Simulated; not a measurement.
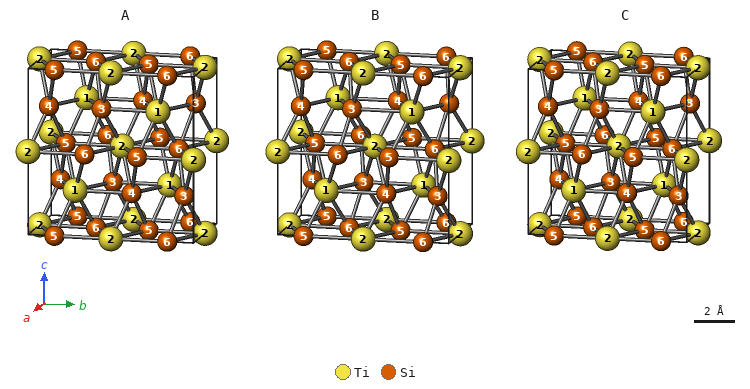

3 geometries from one relaxation of crystalline TiSi₂ (set up in Fddd), in shuffled order. The picture is a ball-and-stick view of the conventional cell (4 times the calculation's cell), seen slightly off an axis. Lengths and directions refer to the drawn axes.

The run lets cell and atoms move.

The calculation used Kohn-Sham DFT of a periodic cell, PBEsol, DFT+U, built-in PAW. Settings: plane-wave cutoff 420 eV; k-point mesh 5 × 5 × 5; occupations fermi-dirac; smearing width 0.05 eV; no spin polarisation; U = 8 eV on Ti d; cell and atoms relaxed; force threshold 0.01 eV/Å; at most 40 steps.

**Order the frames from highest to lowest energy.**

C, A, B. They are steps 0, 1, 8, at +42.5 meV per atom, +9.1 meV per atom relative to the last. The energy falls by 42.5 meV per atom in 6 accepted moves (8 points after the start). Largest force component: 0.28 eV/Å at the start, 0.0013 eV/Å at the end. The pressure goes from 7.19 to −0.01 GPa. The SCF was repeated twice at an unchanged geometry on a basis and grid sized afresh for the cell, which shifted the energy by 0.7 meV per atom at most. The largest moves relative to the cell, 0.11 Å, are those of Si3, Si4, Si5 and Si6. Si4 goes along +b. Ti stays in place. The volume changes by +10.9 %, with a 4.779 → 4.885 Å (+2.2 %), b 8.235 → 8.888 Å (+7.9 %), c 8.526 → 8.570 Å (+0.5 %). Near-neighbour distances that change, for instance: Ti1–Si3 2.779 → 3.109 Å, Ti1–Ti2 3.195 → 3.319 Å, Ti1–Si5 2.547 → 2.621 Å, Ti1–Si3 (another image) 2.739 → 2.783 Å. The space group stays Fddd (No. 70). The run took 35 s on 2 threads of Arm Neoverse V2, on a shared host, peak memory 0.46 GiB.
